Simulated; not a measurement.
Band-structure calculation, with input and output: SnSe

SnSe (Pnma, 8 atoms in the cell), computed with DFT PBE+D3(BJ), scalar-relativistic, plane waves, PAW, no spin polarisation.

The structure derives from an entry of the Crystallography Open Database.

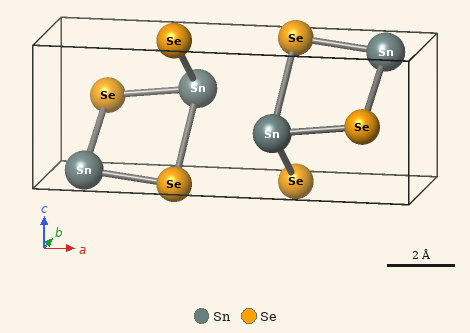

*The structure as given in the input (ball-and-stick view of the cell of the calculation, seen slightly off an axis). An atom can appear more than once, as a periodic image.*

Input file
```yaml
crystal:
  lattice:
    - [11.481616872, 0.0, 0.0]
    - [0.0, 4.1675106229, 0.0]
    - [0.0, 0.0, 4.3863231554]
  atoms:
    - { symbol: Sn, position: [0.1176252655, 0.25, 0.0953416092] }
    - { symbol: Sn, position: [0.3823747345, 0.75, 0.5953416092] }
    - { symbol: Sn, position: [0.6176252655, 0.25, 0.4046583908] }
    - { symbol: Sn, position: [0.8823747345, 0.75, 0.9046583908] }
    - { symbol: Se, position: [0.3569825009, 0.25, 0.0230334017] }
    - { symbol: Se, position: [0.1430174991, 0.75, 0.5230334017] }
    - { symbol: Se, position: [0.8569825009, 0.25, 0.4769665983] }
    - { symbol: Se, position: [0.6430174991, 0.75, 0.9769665983] }
basis:
  ecutwfc: 420
kpoints:
  mp_grid: { grid: [4, 8, 8] }
  band_path:
    path:
      - [[0.0, 0.0, 0.0], [0.5, 0.0, 0.0], [0.5, 0.5, 0.0], [0.0, 0.5, 0.0], [0.0, 0.0, 0.0], [0.0, 0.0, 0.5], [0.5, 0.0, 0.5], [0.5, 0.5, 0.5], [0.0, 0.5, 0.5], [0.0, 0.0, 0.5]]
      - [[0.5, 0.0, 0.0], [0.5, 0.0, 0.5]]
      - [[0.0, 0.5, 0.0], [0.0, 0.5, 0.5]]
      - [[0.5, 0.5, 0.0], [0.5, 0.5, 0.5]]
    npoints: 14
hamiltonian:
  xc: pbe
  dispersion: d3bj
scf:
  occupations: { method: gaussian, width: 0.02 }
  n_extra_bands: 20
output:
  forces: true
  stress: true
  eigenvalues: true
  populations: true
  dos: { projected: true, de: 0.02, nscf_kmesh: { grid: [6, 12, 12] } }
  bader: true
  write_density: true
  write_potential: true
  elf: true
  volumetric_format: npy
```

Hardware: 2 threads of AMD EPYC (Zen 5), 16 GiB of memory available, shared host.

Run as:
```bash
dft run input.yaml --threads 2 --pin off --max-ram 5120MiB --backend cpu --events-out ev --progress --plain --runs-dir out
```

The program's output
```
scf.n_extra_bands = 20 over 60 filled bands (N_el = 120.0): the run solves 80 bands
Engine: dft, x86_64-unknown-linux-gnu
Pseudopotentials: kind: paw
Pseudopotential: Sn, paw, valence charge 14, recommended cutoff 420 eV (normal), Sn.paw
Pseudopotential: Se, paw, valence charge 16, recommended cutoff 420 eV (normal), Se.paw
Functional definition: PBE
  parameter kappa = 0.804
  parameter beta = 0.06672455060314922
  exchange = pbe_x(kappa = kappa, mu = beta*pi^2/3)
  correlation = pbe_c(beta = beta)
Crystal: 8 atoms, lattice volume = 209.885 Å³
Basis set: ecut = 420 eV, 4077 PW (Γ), exchange–correlation on 160×60×60 points (8 copies of the dense FFT grid, shifted against one another)
Bands: 80, of which v1, the nominal top of the filled ones, is band 60 counted from 1 (59 counted from 0)
Symmetry: 8 space group operations
Space group: Pnma (ITA 62), of the structure as read, at distance tolerance 5.9e-5 Å
k-points: 75 of 256
Non-local potential: Sn, projectors of the file, l = 0: 2, l = 1: 2, l = 2: 2, l = 3: 2
Non-local potential: Se, projectors of the file, l = 0: 2, l = 1: 2, l = 2: 3, l = 3: 1
PAW form: soft (Blöchl's): semilocal exchange-correlation on the pseudo side does not see the compensation charge
PAW one-centre angular grid: Sn, 590 points (default); XC on 64 Gauss nodes
PAW one-centre angular grid: Se, 590 points (default); XC on 64 Gauss nodes
Initial density: superposition of atomic densities (neutral atoms: chi_scale 0, normalization atom), corrected by the library's trained network
Initial wavefunctions: pseudopotential atomic-orbital guess
Functional: x = pbe(κ = 0.804, μ = 0.2195149727645171), c = pbe(β = 0.06672455060314922)
SCF iter   1: F=—  HF=-45979.519578 eV  |F-HF|=—  |Δ(HF+E_count)|=         —  Δρ=1.40e-3  dr2=4.10e-3  ethr=1.77e-3  ⟨swp⟩=6.2  Hψ=23439  notcnv=0  defer=461
preconditioner: auto → Resta (q_TF=auto, 2.486 Å⁻¹)  ε∞=2.5  [insulator: Δε(μ)=0.568 eV  Ē_g=18.527 eV  σ=0.020 eV  W_gap=1.00  n_scr=56 (ndim 8)  ℏωp=22.9 eV  f_vac=0.001  D(μ)=0.00/eV (n_scr^D=0)  ε∞_Penn≈2.5]
SCF iter   2: F=—  HF=-45979.516802 eV  |F-HF|=—  |Δ(HF+E_count)|=   2.78e-3  Δρ=6.93e-4  dr2=8.53e-4  ethr=3.42e-6  ⟨swp⟩=2.0  Hψ=11823  notcnv=0  defer=1036
SCF iter   3: F=—  HF=-45979.517127 eV  |F-HF|=—  |Δ(HF+E_count)|=   3.26e-4  Δρ=2.59e-4  dr2=8.50e-5  ethr=7.11e-7  ⟨swp⟩=2.0  Hψ=7977  notcnv=0  defer=1036
SCF iter   4: F=—  HF=-45979.517227 eV  |F-HF|=—  |Δ(HF+E_count)|=   9.99e-5  Δρ=9.74e-5  dr2=1.31e-5  ethr=7.08e-8  ⟨swp⟩=2.0  Hψ=9452  notcnv=0  defer=1036
SCF iter   5: F=—  HF=-45979.517235 eV  |F-HF|=—  |Δ(HF+E_count)|=   8.28e-6  Δρ=1.76e-5  dr2=5.92e-7  ethr=1.09e-8  ⟨swp⟩=2.0  Hψ=7952  notcnv=0  defer=1036
SCF iter   6: F=-45979.517235 eV  HF=-45979.517235 eV  |F-HF|=4.42e-8  |Δ(HF+E_count)|=   1.62e-7  Δρ=6.80e-6  dr2=6.58e-8  ethr=8.33e-11  ⟨swp⟩=17.3  Hψ=59772  notcnv=0
SCF 1 converged in 6 iterations: F = -45979.517235 eV  dr2 = 6.58e-8
  greatest PAW one-centre occupation: 1.000 electrons in one spin orbital (limit 2), on the Se atom at site 6 (counted from 0), in its partial waves of l = 2
```

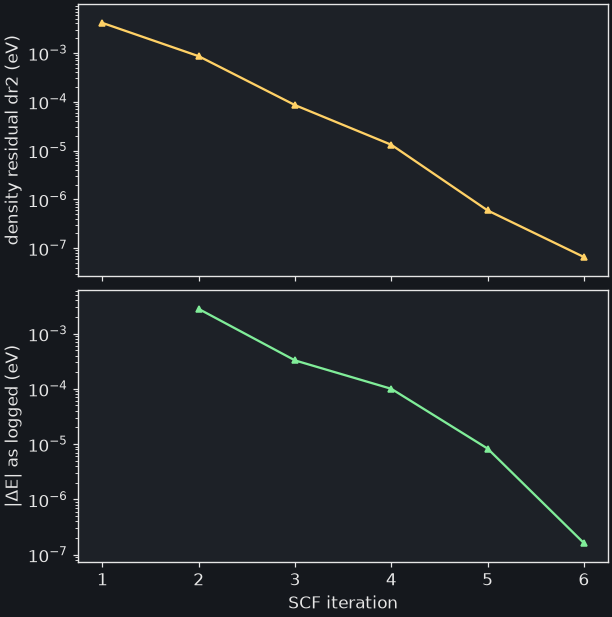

*Convergence of the self-consistent field: density residual dr2 and size of the energy change against the SCF iteration.*

The residual falls at every step.

```
NSCF: frozen V_eff on 172 k-points
NSCF: frozen V_eff on 196 k-points
SCF converged after 6 iterations
Free energy (F): -45979.517235 eV
Harris-Foulkes:  -45979.517235 eV  (|F-HF|=4.42e-8)
Internal energy: -45979.517235 eV  (E = F + TS)
E sigma→0 (E₀):  -45979.517235 eV
Fermi energy:    9.557037 eV
--- Per-component energies (eV) ---
  E_band       = -1851.457268
  E_kinetic    = 1217.247635
  E_local      = -13074.694876  (includes V_loc(G=0)·N_el)
  E_nonlocal   = -2513.879066
  E_hartree    = 6913.941774
  E_xc         = -1950.672038
  E_vxc        = -780.278824  (∫ρ·V_xc dr)
  E_paw        = -24179.735101  (= ΣΔE_a)
  E_vpaw       = -527.737576  (= ΣTr[D̂ρ^β])
  E_aug_tail   = -0.002367  (compensation charges beyond the density's cutoff)
  E_ewald      = -12388.773337
  E_disp       = -2.949858  (pairwise vdW)
  E_smearing   = -0.000000  (= −TS)
  E_closure    = 0.000000  (closes the sum)
  Σ components = -45979.517235   (vs F -45979.517235, Δ=0.00e0)
--- Forces (eV/Å), atoms counted from 1 ---
  atom   1  Sn     0.00348061     0.00000000     0.00410465
  atom   2  Sn    -0.00348061     0.00000000     0.00410465
  atom   3  Sn     0.00348061     0.00000000    -0.00410465
  atom   4  Sn    -0.00348061     0.00000000    -0.00410465
  atom   5  Se     0.00195136     0.00000000    -0.00485447
  atom   6  Se    -0.00195136     0.00000000    -0.00485447
  atom   7  Se     0.00195136     0.00000000     0.00485447
  atom   8  Se    -0.00195136     0.00000000     0.00485447
  max |Σ_I F_I| component: 0.00e0 eV/Å
--- Stress (GPa, compression-positive) ---
        0.024148       0.000000       0.000000
        0.000000      -0.004119       0.000000
        0.000000       0.000000      -0.020440
  P = ⅓ Tr σ = -0.0001 GPa (-0.001 kbar)
--- Band table (eV; the first three rows and the last of 75) ---
  k-point 0: bands = ["-38.1237", "-38.1236", "-38.1236", "-38.1235", "-38.1221", "-38.1221", "-38.1220", "-38.1219", "-38.1065", "-38.1064", "-38.1064", "-38.1063", "-38.1040", "-38.1039", "-38.1039", "-38.1037", "-38.0989", "-38.0988", "-38.0987", "-38.0986", "-12.1123", "-12.0992", "-12.0977", "-12.0941", "-12.0921", "-12.0887", "-12.0875", "-12.0845", "-12.0805", "-12.0795", "-12.0778", "-12.0774", "-12.0654", "-12.0608", "-12.0480", "-12.0408", "-12.0386", "-12.0327", "-12.0244", "-12.0159", "-4.5595", "-4.1891", "-3.5433", "-3.0177", "2.0833", "3.2638", "3.6296", "4.2516", "4.4323", "5.8520", "5.8607", "5.9893", "6.3950", "6.4241", "6.9244", "7.4005", "7.6608", "7.9783", "8.5542", "8.6983", "9.8399", "12.2399", "12.4192", "12.4318", "12.6265", "12.7527", "13.5652", "13.8084", "13.9010", "14.0547", "14.6056", "15.1296", "15.3374", "15.3753", "15.5957", "16.0459", "16.0850", "16.9110", "17.7775", "17.8869"]
  k-point 1: bands = ["-38.1237", "-38.1236", "-38.1236", "-38.1235", "-38.1221", "-38.1221", "-38.1220", "-38.1219", "-38.1065", "-38.1064", "-38.1064", "-38.1063", "-38.1040", "-38.1039", "-38.1039", "-38.1037", "-38.0989", "-38.0988", "-38.0987", "-38.0986", "-12.1113", "-12.0982", "-12.0978", "-12.0934", "-12.0930", "-12.0903", "-12.0866", "-12.0849", "-12.0803", "-12.0794", "-12.0780", "-12.0753", "-12.0646", "-12.0610", "-12.0481", "-12.0404", "-12.0392", "-12.0332", "-12.0241", "-12.0162", "-4.4899", "-4.1261", "-3.5249", "-3.0265", "1.8259", "3.0821", "3.2973", "3.9738", "4.3636", "5.9120", "5.9680", "6.3711", "6.4925", "6.8911", "7.0032", "7.4743", "7.7085", "8.3014", "8.3951", "8.7349", "9.8599", "11.6603", "12.2673", "12.4788", "12.4877", "12.6590", "13.3599", "13.6106", "13.6775", "13.7929", "14.5377", "14.6917", "14.8486", "15.4087", "15.5280", "16.0372", "16.4674", "17.0066", "17.4437", "17.9804"]
  k-point 2: bands = ["-38.1237", "-38.1236", "-38.1236", "-38.1235", "-38.1221", "-38.1220", "-38.1220", "-38.1219", "-38.1065", "-38.1064", "-38.1064", "-38.1063", "-38.1040", "-38.1039", "-38.1038", "-38.1037", "-38.0989", "-38.0988", "-38.0987", "-38.0987", "-12.1089", "-12.0983", "-12.0959", "-12.0952", "-12.0933", "-12.0920", "-12.0860", "-12.0855", "-12.0820", "-12.0786", "-12.0759", "-12.0707", "-12.0635", "-12.0613", "-12.0479", "-12.0407", "-12.0394", "-12.0343", "-12.0231", "-12.0171", "-4.2939", "-3.9481", "-3.5005", "-3.0723", "1.3474", "2.4451", "2.7108", "3.4872", "4.5080", "6.1999", "6.2751", "6.7684", "6.9735", "7.1964", "7.3160", "7.8023", "8.0836", "8.1831", "8.6621", "8.9381", "10.1604", "10.6634", "11.3737", "11.5178", "12.2550", "12.3668", "12.7246", "12.7911", "13.6770", "13.8865", "14.0100", "14.4598", "14.7566", "15.6079", "16.1537", "16.2044", "16.8382", "16.9620", "17.4404", "18.1155"]
  k-point 74: bands = ["-38.1236", "-38.1236", "-38.1236", "-38.1236", "-38.1219", "-38.1219", "-38.1219", "-38.1219", "-38.1063", "-38.1063", "-38.1063", "-38.1063", "-38.1039", "-38.1039", "-38.1039", "-38.1039", "-38.0987", "-38.0987", "-38.0987", "-38.0987", "-12.1129", "-12.1129", "-12.1129", "-12.1129", "-12.0845", "-12.0845", "-12.0845", "-12.0845", "-12.0720", "-12.0720", "-12.0720", "-12.0720", "-12.0490", "-12.0490", "-12.0490", "-12.0490", "-12.0280", "-12.0280", "-12.0280", "-12.0280", "-3.2014", "-3.2014", "-3.2014", "-3.2014", "2.5748", "2.5748", "2.5748", "2.5748", "4.5464", "4.5464", "4.5464", "4.5464", "5.4223", "5.4223", "5.4223", "5.4223", "7.6748", "7.6748", "7.6748", "7.6748", "11.6852", "11.6852", "11.6852", "11.6852", "14.1469", "14.1469", "14.1469", "14.1469", "15.8299", "15.8299", "15.8299", "15.8299", "16.2591", "16.2591", "16.2591", "16.2591", "19.0583", "19.0583", "19.0583", "19.0583"]
--- Löwdin populations: 8 sites ---
  site symbol       q [e]
     0     Sn     13.6409
     1     Sn     13.6409
     2     Sn     13.6409
     3     Sn     13.6409
     4     Se     16.2916
     5     Se     16.2916
     6     Se     16.2916
     7     Se     16.2916
  spilling = 0.002248 (of n_electrons = 120.000000)
--- Bader charges: 8 sites ---
  site symbol  charge [e]  shift [e]
     0     Sn      0.8265     0.0003
     1     Sn      0.8265     0.0003
     2     Sn      0.8265     0.0003
     3     Sn      0.8265     0.0003
     4     Se     -0.8265     0.0003
     5     Se     -0.8265     0.0003
     6     Se     -0.8265     0.0003
     7     Se     -0.8265     0.0003
  estimated error of the sums over rays = 4.2e-4 e
```

File populations.tsv
```
# site	symbol	l	j	q
# orbitals = lowdin
# n_electrons = 120.000000
# spilling = 0.002248
0	Sn	0_5S	-	1.809257
0	Sn	1_5P	-	1.834349
0	Sn	2_4D	-	9.997332
1	Sn	0_5S	-	1.809257
1	Sn	1_5P	-	1.834349
1	Sn	2_4D	-	9.997332
2	Sn	0_5S	-	1.809257
2	Sn	1_5P	-	1.834349
2	Sn	2_4D	-	9.997332
3	Sn	0_5S	-	1.809257
3	Sn	1_5P	-	1.834349
3	Sn	2_4D	-	9.997332
4	Se	0_4S	-	1.816544
4	Se	1_4P	-	4.475333
4	Se	2_3D	-	9.999752
5	Se	0_4S	-	1.816544
5	Se	1_4P	-	4.475333
5	Se	2_3D	-	9.999752
6	Se	0_4S	-	1.816544
6	Se	1_4P	-	4.475333
6	Se	2_3D	-	9.999752
7	Se	0_4S	-	1.816544
7	Se	1_4P	-	4.475333
7	Se	2_3D	-	9.999752
```

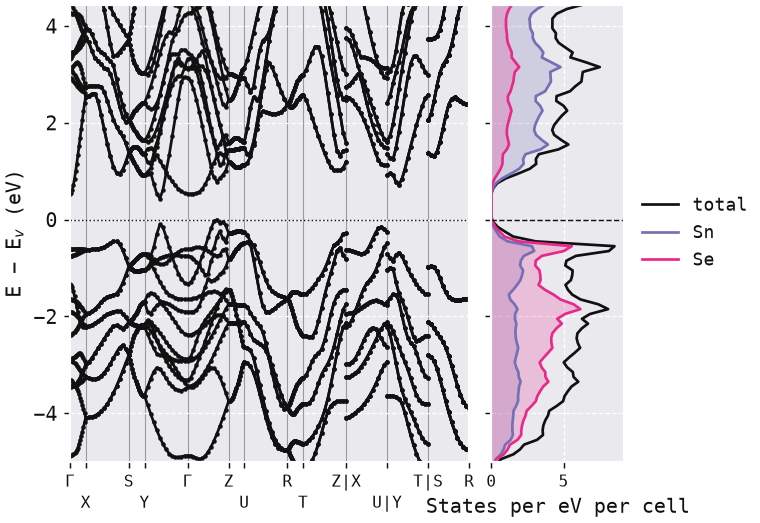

*Band structure along Γ–X–S–Y–Γ–Z–U–R–T–Z|X–U|Y–T|S–R and density of states (projected on Löwdin-orthogonalised atomic shells), with energies from the valence-band top.*

There is a gap of 0.43 eV on this path, indirect, from between Γ and Z to between Y and Γ.

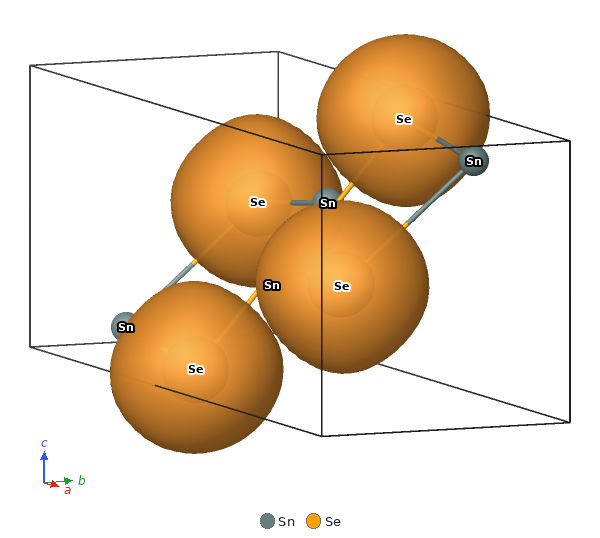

*Isosurface of the ELF at 0.6 (orange), seen slightly off an axis. Only the valence region is drawn (cores and ρ < 0.01 e/Å³ removed). Sticks mark near contacts. The outline is the cell set on symmetry axes.*

Profiles from the grid: Sn–Se (2.77 Å): the ELF is about 0.55 at the midpoint. Sn–Se (2.82 Å): the ELF peaks at about 0.80 in the valence shell of Se, 0.8 Å from its nucleus, and drops to about 0.25 between the two atoms. The plotted fields are those of the smooth pseudo-waves, so they aren't physical inside the PAW spheres.

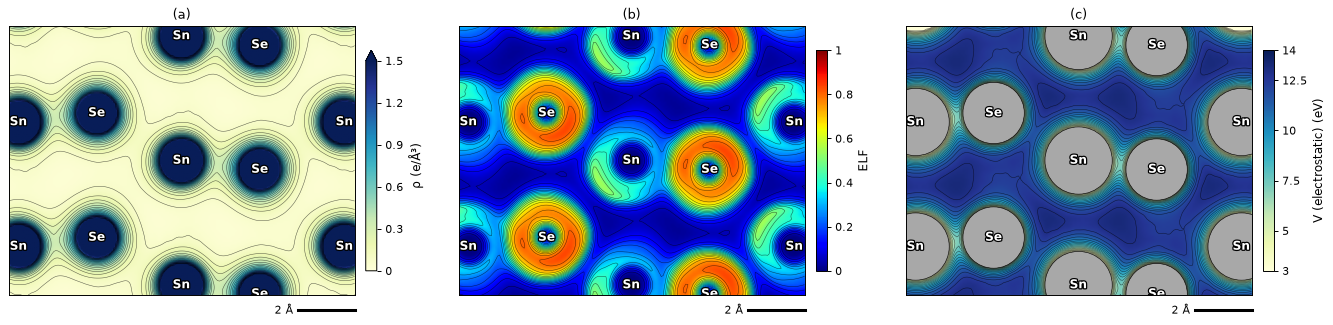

*(a) valence charge density (pseudo); (b) electron localisation function; (c) electrostatic potential energy of an electron on the (010) plane of the conventional cell. Grey discs, where drawn, cover atomic cores.*

Atoms in the plane: Sn and Se. Sn–Se (2.77 Å): ρ at the midpoint is about 0.35 e/Å³; the ELF is about 0.55 at the midpoint. Away from the nuclei the density in this plane falls to 0.03 e/Å³ at its lowest. Outside the cores the potential energy rises away from the atoms and is highest about 2.3 Å from the nearest atoms; outside the discs it spans about 10 eV, and its zero is arbitrary.

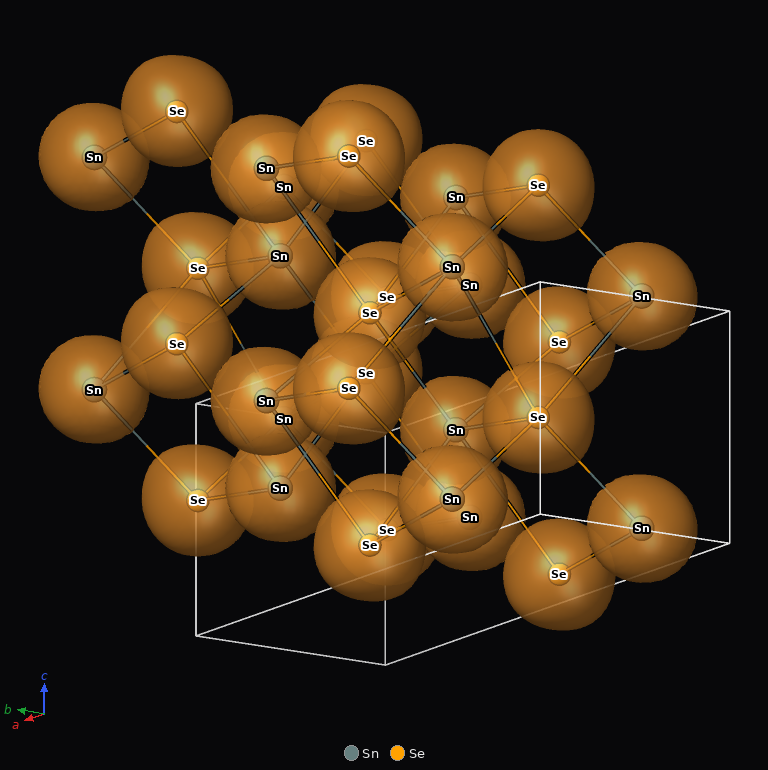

*Isosurface of the valence charge density (pseudo) at 0.5 e/Å³ (orange), seen at an oblique angle. Sticks mark near contacts. The outline is the cell set on symmetry axes.*

At this value the density breaks into separate islands; it holds about 75 % of the electrons treated as valence (semicore included). It is pinched off along the Sn–Se (2.77 Å) and Sn–Se (2.82 Å) contacts. On the grid the lowest density along these lines, outside the cores, is 0.33 e/Å³ (Sn–Se, 2.77 Å) and 0.31 e/Å³ (Sn–Se, 2.82 Å).

Key numbers

| quantity | value |
| --- | --- |
| outcome | converged |
| space group (tolerance 0.01 Å) | Pnma (62) |
| electrons treated | 120 |
| free energy | −45979.5172 eV |
| Fermi energy | 9.557 eV |
| gap on the k-point mesh | 0.57 eV |
| gap on the band path | 0.44 eV |
| pressure | 0.00 GPa |
| largest force (length of the vector) | 0.005 eV/Å |
| wall time | 59 s (CPU time 2 min) |
| peak memory | 2 GiB |
